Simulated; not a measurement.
```
Ti
1.0
     3.23764    0.00000    0.00000
     0.00000    3.23764    0.00000
     0.00000    0.00000    3.23764
Ti
2
Direct
  0.00000 0.00000 0.00000
  0.50000 0.50000 0.50000
```

Space group Im-3m.

Level of theory: Kohn-Sham DFT of a periodic cell, r2SCAN, built-in PAW.

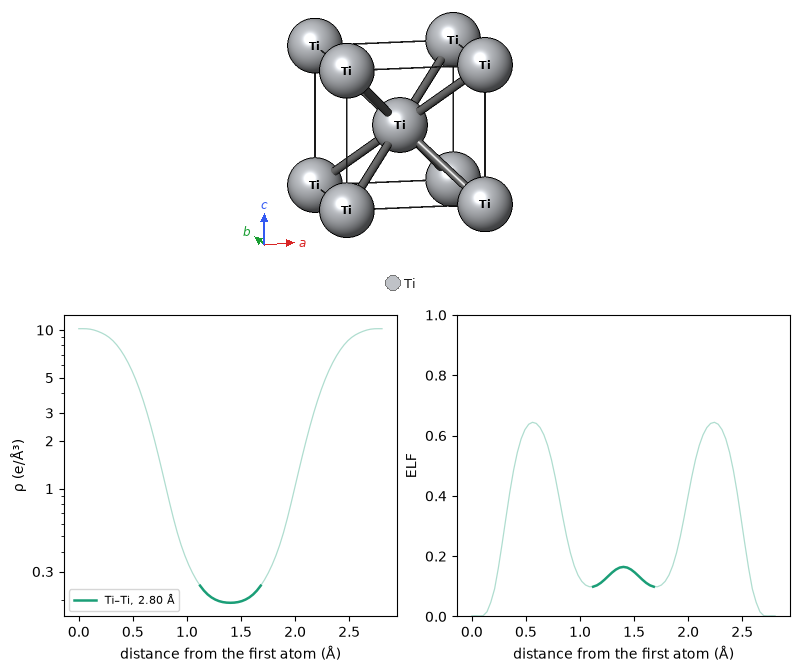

Ti. Valence charge density (pseudo) and electron localisation function along straight lines between neighbouring atoms. Thin, pale parts lie inside the atomic spheres. The structure is drawn too.

Core electrons are frozen (PAW), and the valence fields are smoothed inside the atomic spheres.

**What can be read from the curves?**

Ti–Ti (2.80 Å): ρ is about 0.19 e/Å³ halfway; the ELF is about 0.15 at the midpoint: no shared electron pair shows on this line.

Run time: a run of the r2SCAN single point behind this took 1.1 s on 2 threads of Arm Neoverse V2, with a peak memory of 0.32 GiB. The host was shared with other jobs. The program was a development build.
